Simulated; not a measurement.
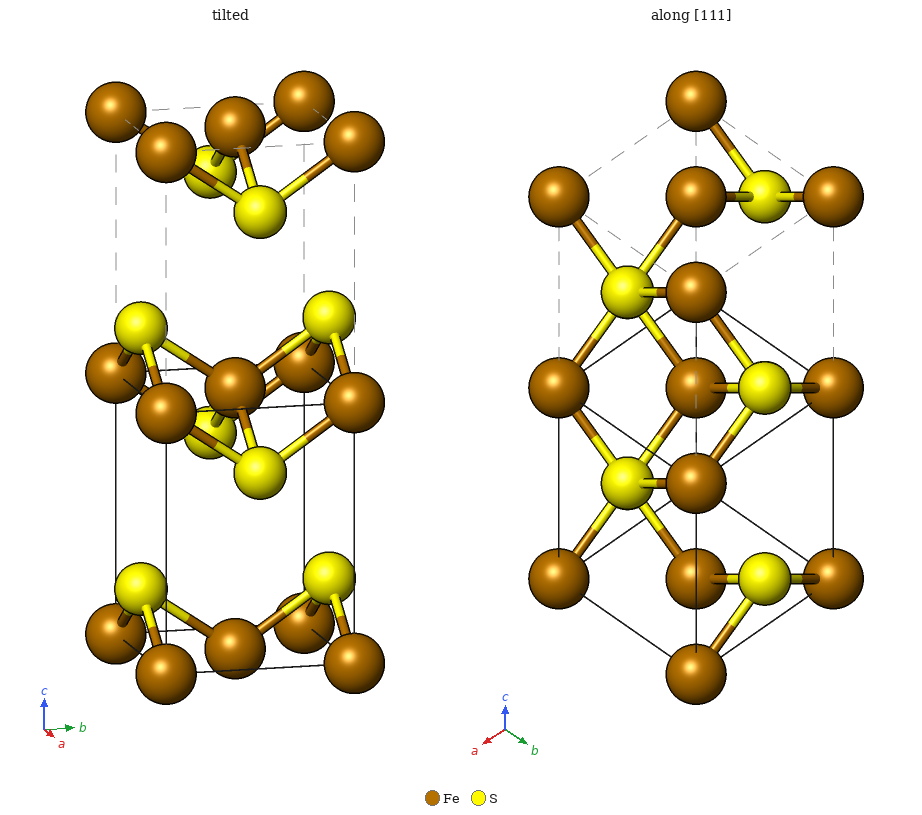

Crystal structure, ball-and-stick style, seen slightly off an axis and along [111]. A 1×1×2 array of cells is drawn; the conventional unit cell has the solid edges.

What is this?

This is FeS. Symmetry: P4/nmm (No. 129), primitive tetragonal lattice. Content of the cell: 2 Fe, 2 S (Z = 2). The neighbours of Fe are four S in a tetrahedral arrangement. S is surrounded by four Fe. Not all metal-metal contacts are counted. The bonds build FeS layers parallel to (001).

Its origin is a measured structure from the Crystallography Open Database. The geometry comes from a coarse first relaxation with DFT PBE+D3(BJ), scalar-relativistic, plane waves, PAW.

Run time: the PBE+D3(BJ) cell relaxation behind this (4 atoms in its input) took 10 s of wall time on one thread of Intel Xeon 6975P-C (Granite Rapids). The host was shared, and the program was a development build.
